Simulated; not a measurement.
**What a change does: geometry relaxation on LiNbO$_{3}$**

System: LiNbO$_{3}$ (R-3c, 10 atoms in the cell).
Method of run A: DFT PBE, scalar-relativistic, plane waves, PAW, no spin polarisation.

The structure derives from a Materials Project entry. Text and figures count atoms from 1; the logs count them from 0 in places.

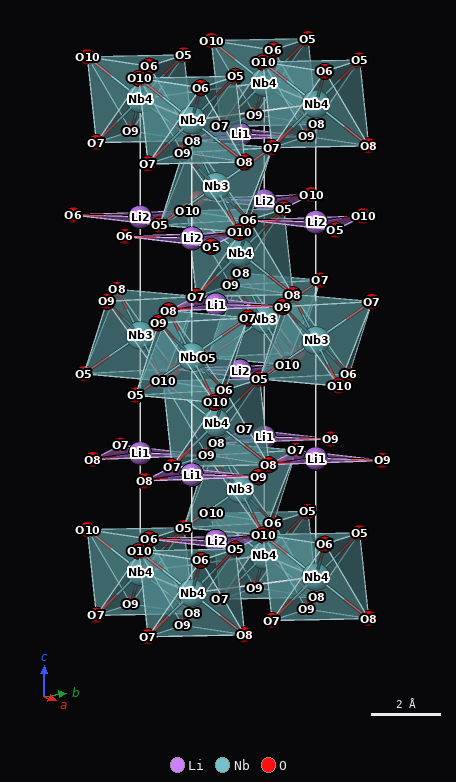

**Figure 1.** The input geometry (polyhedral view of the cell 3 times as large as that of the calculation, set on its symmetry axes, seen slightly off an axis; polyhedra are completed across the faces of the cell; atoms are numbered from 1 in the order of the input). An atom can appear more than once, as a periodic image.

### Input file, run A
```yaml
crystal:
  lattice:
    - [2.6347188739, 1.5211556511, 4.6343661322]
    - [-2.6347188739, 1.5211556511, 4.6343661322]
    - [0.0, -3.0423113022, 4.6343661322]
  atoms:
    - { symbol: Li, position: [0.25, 0.25, 0.25] }
    - { symbol: Li, position: [0.75, 0.75, 0.75] }
    - { symbol: Nb, position: [0.5, 0.5, 0.5] }
    - { symbol: Nb, position: [0.0, 0.0, 0.0] }
    - { symbol: O, position: [0.12963, 0.37037, 0.75] }
    - { symbol: O, position: [0.37037, 0.75, 0.12963] }
    - { symbol: O, position: [0.87037, 0.62963, 0.25] }
    - { symbol: O, position: [0.25, 0.87037, 0.62963] }
    - { symbol: O, position: [0.62963, 0.25, 0.87037] }
    - { symbol: O, position: [0.75, 0.12963, 0.37037] }
basis:
  ecutwfc: 420
kpoints:
  mp_grid: { grid: [6, 6, 6] }
hamiltonian:
  xc: pbe
scf:
  occupations: { method: gaussian, width: 0.02 }
output:
  forces: true
  stress: true
  eigenvalues: true
  write_density: true
  write_potential: true
  elf: true
  volumetric_format: npy
relax:
  adjacent_minimum: "off"
  f_tol: 0.005
  max_steps: 80
  cell: { stress_tol: 0.05 }
```

Launched with:
```bash
dft run input.yaml --threads 4 --pin off --max-ram 10240MiB --backend cpu --events-out ev --progress --plain --runs-dir out
```

Hardware: 4 threads of Oxide Virtual Turin-like (Zen 5), 32 GiB of memory available, shared host.

### Output, shortened to warnings, some set-up lines, iterations and results (run A)
```
Basis set: ecut = 420 eV, 2199 PW (Γ), exchange–correlation on 80×80×80 points (8 copies of the dense FFT grid, shifted against one another)
Symmetry: 12 space group operations
k-points: 32 of 216
Initial density: superposition of atomic densities (neutral atoms: chi_scale 0, normalization atom), corrected by the library's trained network
[...]
SCF iter   1: F=—  HF=-12929.131794 eV  |F-HF|=—  |Δ(HF+E_count)|=         —  Δρ=1.32e-3  dr2=9.24e-4  ethr=1.77e-3  ⟨swp⟩=6.3  Hψ=5655  notcnv=0  defer=2
SCF iter   2: F=—  HF=-12929.133021 eV  |F-HF|=—  |Δ(HF+E_count)|=   1.23e-3  Δρ=7.34e-4  dr2=2.77e-4  ethr=1.36e-6  ⟨swp⟩=2.1  Hψ=2824  notcnv=0  defer=68
SCF iter   3: F=—  HF=-12929.133447 eV  |F-HF|=—  |Δ(HF+E_count)|=   4.27e-4  Δρ=3.50e-4  dr2=1.09e-4  ethr=4.08e-7  ⟨swp⟩=2.0  Hψ=2088  notcnv=0  defer=68
SCF iter   4: F=—  HF=-12929.133449 eV  |F-HF|=—  |Δ(HF+E_count)|=   1.88e-6  Δρ=8.26e-5  dr2=8.60e-6  ethr=1.61e-7  ⟨swp⟩=2.0  Hψ=1863  notcnv=0  defer=68
SCF iter   5: F=—  HF=-12929.133454 eV  |F-HF|=—  |Δ(HF+E_count)|=   4.47e-6  Δρ=3.79e-5  dr2=2.30e-6  ethr=1.26e-8  ⟨swp⟩=2.1  Hψ=2225  notcnv=0  defer=68
[... 49 lines ...]
SCF iter   3: F=—  HF=-12929.182715 eV  |F-HF|=—  |Δ(HF+E_count)|=   8.37e-9  Δρ=2.25e-6  dr2=4.14e-9  ethr=1.84e-11  ⟨swp⟩=2.7  Hψ=2158  notcnv=0
SCF iter   4: F=—  HF=-12929.182715 eV  |F-HF|=—  |Δ(HF+E_count)|=  2.91e-11  Δρ=4.84e-7  dr2=2.41e-10  ethr=6.09e-12  ⟨swp⟩=2.1  Hψ=1991  notcnv=0
SCF iter   5: F=-12929.182715 eV  HF=-12929.182715 eV  |F-HF|=3.64e-12  |Δ(HF+E_count)|=  9.09e-11  Δρ=1.09e-7  dr2=1.04e-11  ethr=1.00e-12  ⟨swp⟩=6.0  Hψ=5780  notcnv=0
SCF 8 converged in 5 iterations: F = -12929.182715 eV  dr2 = 1.04e-11
relax step   8: F+E_penalty+E_count = -12929.18271523 eV  Δ(F+E_penalty+E_count) = +4.718e-4 eV  max|allowed force component| = 4.138e-5 eV/Å  Δτ_max = 0.0000 Å  P = -0.006 …
basis re-selected at this cell: Δ(F+E_penalty+E_count) = +4.718e-4 eV, ΔP = -0.004 GPa vs the last step (what re-selecting the basis moved, of the pressure what is left beyond the Pulay correction that the steps carried, after the strain that the cell walked since its last selection, with what the …
SCF converged after 5 iterations
Free energy (F): -12929.182715 eV
Harris-Foulkes:  -12929.182715 eV  (|F-HF|=3.64e-12)
Internal energy: -12929.182715 eV  (E = F + TS)
E sigma→0 (E₀):  -12929.182715 eV
Fermi energy:    8.415354 eV
--- Per-component energies (eV) ---
  E_band       = -539.483822
  E_kinetic    = 1882.427447
  E_local      = -4331.826687  (includes V_loc(G=0)·N_el)
  E_nonlocal   = 448.271947
  E_hartree    = 1465.867773
  E_xc         = -817.015473
  E_vxc        = -1020.404479  (∫ρ·V_xc dr)
  E_paw        = -7133.207638  (= ΣΔE_a)
  E_vpaw       = -449.702250  (= ΣTr[D̂ρ^β])
  E_aug_tail   = 0.014546  (compensation charges beyond the density's cutoff)
  E_ewald      = -4443.714630
  E_smearing   = -0.000000  (= −TS)
  E_closure    = -0.000000  (closes the sum)
  Σ components = -12929.182715   (vs F -12929.182715, Δ=0.00e0)
--- Forces (eV/Å), atoms counted from 1 ---
  atom   1  Li    -0.00000000    -0.00000000    -0.00000000
  atom   2  Li     0.00000000     0.00000000     0.00000000
  atom   3  Nb    -0.00000000    -0.00000000     0.00000000
  atom   4  Nb     0.00000000    -0.00000000     0.00000000
  atom   5  O      0.00004138    -0.00000000    -0.00000000
  atom   6  O     -0.00002069    -0.00003584    -0.00000000
  atom   7  O     -0.00004138     0.00000000     0.00000000
  atom   8  O      0.00002069    -0.00003584    -0.00000000
  atom   9  O      0.00002069     0.00003584     0.00000000
  atom  10  O     -0.00002069     0.00003584     0.00000000
  max |Σ_I F_I| component: 5.49e-18 eV/Å
--- Stress (GPa, compression-positive) ---
       -0.005490      -0.000000      -0.000000
       -0.000000      -0.005490       0.000000
       -0.000000       0.000000      -0.005746
  P = ⅓ Tr σ = -0.0056 GPa (-0.056 kbar)
--- Relaxed structure (6 steps of the walk, 6 accepted, 2 SCFs on fresh bases) ---
  F+E_penalty+E_count = -12929.18271523 eV   max|allowed force component| = 4.138e-5 eV/Å   (the final SCF, on the basis selected at the relaxed cell)
  cell:  # Å, volume = 108.6342 Å³
[...]
```

The input of run B differs as follows (lines with − go, lines with + come):
```diff
+  max_iter: 80
-  write_density: true
-  write_potential: true
-  elf: true
-  volumetric_format: npy
+magnetization:
+  spin_polarized: true
+  initial_magnetization: 40
```

What does this change do to the results?

The energy is the same within 0.01 meV per atom. With spin allowed, the absolute moment of the cell comes to 0.00 μB. The SCF takes 62 iterations over all geometry steps against 43. On the same kind of shared host run B took about 3 times as long. The two runs start from different initial densities, which also moves the count.

### Output, shortened to warnings, some set-up lines, iterations and results (run B)
```
Warning: where an SCF of this run starts from atoms to list the orders of its open shells, Li (sites 0, 1, from 0) starts with 1.00 μB on its 2s shell, in the place of the 4.00 μB that the deck gives it: its open shells can hold no more by Hund's first rule. To start from spheres of the given moment, type scf.initial_density.shell_occupations: []
Warning: where an SCF of this run starts from atoms to list the orders of its open shells, O (sites 4, 5, 6, 7, 8, 9, from 0) starts with 2.00 μB on its 2p shell, in the place of the 4.00 μB that the deck gives it: its open shells can hold no more by Hund's first rule. To start from spheres of the given moment, type scf.initial_density.shell_occupations: []
WARN: the starting moments were not kept: the SCF closed with an absolute magnetisation of 2.9e-6 μB, where they sum to 40 μB in size (10 sites). That is at most 0.1 of that sum. Measured as dr2_m measures the in/out step, that magnetisation stands 9.4e-13 eV from none, at or under the dr2_threshold of 1.0e-7 eV: it is no larger than a step whose dr2_m would equal this threshold. The system may …
Basis set: ecut = 420 eV, 2199 PW (Γ), exchange–correlation on 80×80×80 points (8 copies of the dense FFT grid, shifted against one another)
Symmetry: 12 space group operations
k-points: 32 of 216
Initial density: superposition of atomic densities (chi_scale 0.1, normalization cell, long waves kept (reshape's long-wave potential 0.00 eV rms))
[...]
SCF iter   1: F=—  HF=-12690.356707 eV  |F-HF|=—  |Δ(HF+E_count)|=         —  Δρ=2.25e-1 (↑1.45e-1 ↓2.25e-1)  dr2=8.44e1  dr2_m=2.11e1  M=40.000 μB ∫|m|=40.000 μB  β_m=0.30  …
SCF iter   2: F=—  HF=-12878.631534 eV  |F-HF|=—  |Δ(HF+E_count)|=         —  Δρ=1.88e-1 (↑1.49e-1 ↓1.88e-1)  dr2=3.85e0  dr2_m=2.84e1  M=4.919 μB ∫|m|=5.062 μB  β_m=0.30  …
SCF iter   3: F=—  HF=-12895.999113 eV  |F-HF|=—  |Δ(HF+E_count)|=    1.74e1  Δρ=1.63e-1 (↑1.28e-1 ↓1.63e-1)  dr2=4.84e0  dr2_m=2.09e1  M=2.030 μB ∫|m|=2.530 μB  β_m=0.50  …
SCF iter   4: F=—  HF=-12929.099184 eV  |F-HF|=—  |Δ(HF+E_count)|=    3.31e1  Δρ=2.03e-2 (↑2.03e-2 ↓1.36e-2)  dr2=1.14e0  dr2_m=4.40e-2  M=0.000 μB ∫|m|=0.459 μB  β_m=0.61  …
SCF iter   5: F=—  HF=-12928.920494 eV  |F-HF|=—  |Δ(HF+E_count)|=   1.79e-1  Δρ=1.51e-2 (↑1.51e-2 ↓1.38e-2)  dr2=3.21e-1  dr2_m=1.38e-1  M=0.000 μB ∫|m|=0.332 μB  β_m=0.81  …
[... 68 lines ...]
SCF iter   4: F=—  HF=-12929.182715 eV  |F-HF|=—  |Δ(HF+E_count)|=   3.46e-8  Δρ=4.05e-7 (↑4.04e-7 ↓4.05e-7)  dr2=9.40e-10  dr2_m=2.84e-15  M=0.000 μB ∫|m|=0.000 μB  β_m=0.85 …
SCF iter   5: F=—  HF=-12929.182715 eV  |F-HF|=—  |Δ(HF+E_count)|=  7.22e-10  Δρ=1.20e-7 (↑1.20e-7 ↓1.20e-7)  dr2=5.06e-11  dr2_m=9.14e-17  M=0.000 μB ∫|m|=0.000 μB  β_m=0.90 …
SCF iter   6: F=-12929.182715 eV  HF=-12929.182715 eV  |F-HF|=3.27e-11  |Δ(HF+E_count)|=  4.91e-11  Δρ=7.76e-8 (↑7.76e-8 ↓7.76e-8)  dr2=3.54e-11  dr2_m=3.02e-18  M=0.000 μB …
SCF 8 converged in 6 iterations: F = -12929.182715 eV  dr2 = 3.54e-11
relax step   8: F+E_penalty+E_count = -12929.18271463 eV  Δ(F+E_penalty+E_count) = +4.719e-4 eV  max|allowed force component| = 5.852e-5 eV/Å  Δτ_max = 0.0000 Å  P = -0.006 …
basis re-selected at this cell: Δ(F+E_penalty+E_count) = +4.719e-4 eV, ΔP = -0.004 GPa vs the last step (what re-selecting the basis moved, of the pressure what is left beyond the Pulay correction that the steps carried, after the strain that the cell walked since its last selection, with what the …
SCF converged after 6 iterations
Magnetization: 0.0000 μB (34.0000 up, 34.0000 down)
Absolute magnetization: 0.0000 μB (∫|ρ↑−ρ↓|, with the PAW one-centre terms)
Spin contamination: 0.0000 ħ² per cell (⟨S²⟩ above its minimum at these occupations)
Per-site moments (μB) at R_I (Å): [(4.061863281158198e-12, 0.8195034379065751), (4.061887584618583e-12, 0.819503437906575), (-2.015624872067078e-10, 0.8234761868361201), (-2.0156255646077173e-10, 0.8234761868361201), (1.2004183267881929e-10, 0.8195034379065751), (1.2004177304150843e-10, …
Free energy (F): -12929.182715 eV
Harris-Foulkes:  -12929.182715 eV  (|F-HF|=3.27e-11)
Internal energy: -12929.182715 eV  (E = F + TS)
E sigma→0 (E₀):  -12929.182715 eV
Fermi energy:    8.415331 eV
--- Per-component energies (eV) ---
  E_band       = -539.485063
  E_kinetic    = 1882.427106
  E_local      = -4331.828581  (includes V_loc(G=0)·N_el)
  E_nonlocal   = 448.271939
  E_hartree    = 1465.868247
  E_xc         = -817.015381
  E_vxc        = -1020.404354  (∫ρ·V_xc dr)
  E_paw        = -7133.207599  (= ΣΔE_a)
  E_vpaw       = -449.702184  (= ΣTr[D̂ρ^β])
  E_aug_tail   = 0.014546  (compensation charges beyond the density's cutoff)
  E_ewald      = -4443.712992
  E_smearing   = -0.000000  (= −TS)
  E_closure    = 0.000000  (closes the sum)
  Σ components = -12929.182715   (vs F -12929.182715, Δ=0.00e0)
--- Forces (eV/Å), atoms counted from 1 ---
  atom   1  Li    -0.00000000    -0.00000000    -0.00000000
  atom   2  Li     0.00000000     0.00000000     0.00000000
  atom   3  Nb    -0.00000000     0.00000000    -0.00000000
  atom   4  Nb    -0.00000000     0.00000000    -0.00000000
  atom   5  O      0.00005852    -0.00000000    -0.00000000
  atom   6  O     -0.00002926    -0.00005068     0.00000000
  atom   7  O     -0.00005852     0.00000000     0.00000000
[...]
```

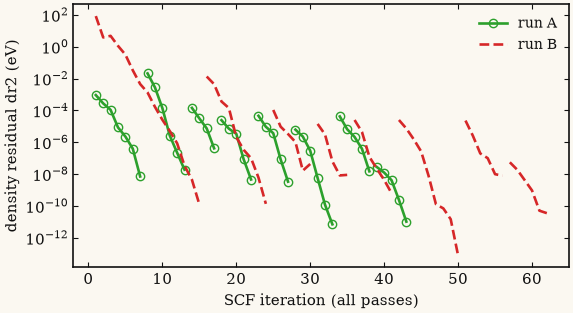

**Figure 2.** Convergence of the two runs: density residual dr2 against the SCF iteration. A break in a curve parts two SCF passes. Run A takes 43 iterations in all, and run B takes 62.

### The two runs side by side

```tsv
quantity	run A	run B
outcome	converged	converged
free energy per atom (eV)	−1292.9183	−1292.9183
gap on the mesh (eV)	2.51	2.51
pressure (GPa)	−0.01	−0.01
largest force (eV/Å)	0.000	0.000
SCF iterations	43	62
irreducible k-points	32	32
net moment of the cell (μB)	–	0.00
absolute moment of the cell (μB)	–	0.00
wall time (shared host)	14 s	40 s
```

For run B: This input holds a deliberate fault: a spin that needn't suit the system (`magnetization`). It hardly changed the energy here: the run converged to that of the sound run within 1 meV per atom. Warnings: starting moments were lost or changed.
